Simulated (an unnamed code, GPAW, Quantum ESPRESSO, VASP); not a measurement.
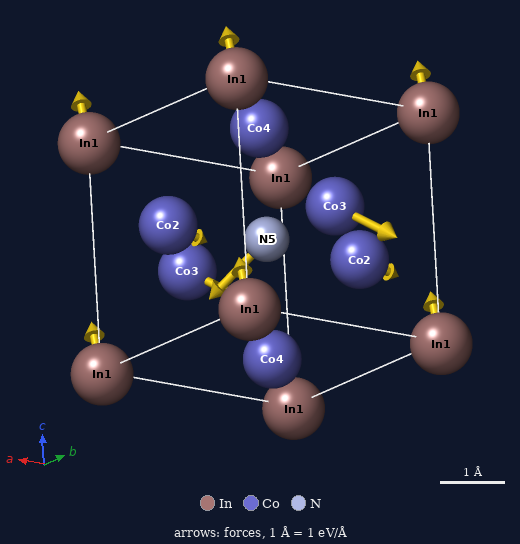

InCo₃N (5 atoms) with its atoms moved off their places at random, by some hundredths of an ångström. The arrows are the forces from VASP (PBE potentials, release 64 In_d, Co, N). The parent cell is a structure listed in the Materials Project. It needn't be the stable form of this composition.

```
In Co N
1.0
     3.82710    0.00000    0.00000
     0.00000    3.82710    0.00000
     0.00000    0.00000    3.82710
In Co N
1 3 1
Direct
  0.99711 0.00322 0.98773
  0.00067 0.49975 0.49315
  0.50662 0.99060 0.51145
  0.48579 0.49292 0.99150
  0.49275 0.50934 0.50497
```

The same cell was run in four programs or potential sets. Alike in all runs: functional PBE; k mesh 7 × 7 × 7 on the run's cell of 5 atoms; occupations fermi-dirac, width 0.05 eV; collinear spin, ferromagnetic start; no spin-orbit coupling. The table gives the size of the force on four of the five atoms, with the net force on the cell removed.

| program | force on In1 (eV/Å) | force on Co3 (eV/Å) | force on Co4 (eV/Å) | force on N5 (eV/Å) |
| --- | --- | --- | --- | --- |
| VASP (PBE potentials, release 64 In_d, Co, N) | 0.556 | 0.976 | 0.763 | 1.019 |
| Quantum ESPRESSO (SSSP 1.3 efficiency) | 0.566 | 0.942 | 0.734 | 0.964 |
| GPAW (PAW data 1.2.1) | ? | ? | ? | ? |
| unnamed-code LAPW (all-electron) | 0.555 | 0.962 | 0.752 | 0.999 |

Question: What does GPAW (PAW data 1.2.1) give?

Answer: 0.557 eV/Å on In1, 1.045 eV/Å on Co3, 0.819 eV/Å on Co4 and 1.120 eV/Å on N5. The medians of the other rows are 0.556, 0.962, 0.752, 0.999 eV/Å.

Question: How well do the programs agree?

Answer: The force on N5, the largest, spans 0.964 to 1.120 eV/Å. Against the median force vectors, the rows deviate by 0.018 eV/Å rms as a rule, and GPAW (PAW data 1.2.1) most, by 0.076 eV/Å. With one functional throughout, the spread comes from potentials, basis sets and numerical settings, or from slightly different magnetic solutions. Deviations count direction as well as size.

How long it took:

|  | VASP | Quantum ESPRESSO | GPAW | unnamed code |
| --- | --- | --- | --- | --- |
| wall time | – | – | – | 16 min |
| run on | 1 core | 2 cores (one MPI rank each) | 1 thread | 4 threads |
| processor | Intel Xeon Platinum 8559C (Emerald Rapids) | Arm Neoverse V1 | Arm Neoverse V1 | Intel Xeon at 2.5 GHz (Skylake/Cascade Lake) |
| launch command | `mpirun -np 1 vasp_std > vasp.out` | `OMP_NUM_THREADS=1 mpirun -n 2 pw.x -nk 2 -in pw.in > pw.out` | `OMP_NUM_THREADS=1 python run.py` | `dft run input.yaml --threads 4 --pin off --max-ram 14336MiB --backend cpu --events-out ev --progress --plain --runs-dir out` |

Each run was timed once on a host shared with other jobs, which can slow it. A run may also have computed things that aren't shown. The unnamed code was a development build. The version of Quantum ESPRESSO was 7.5.
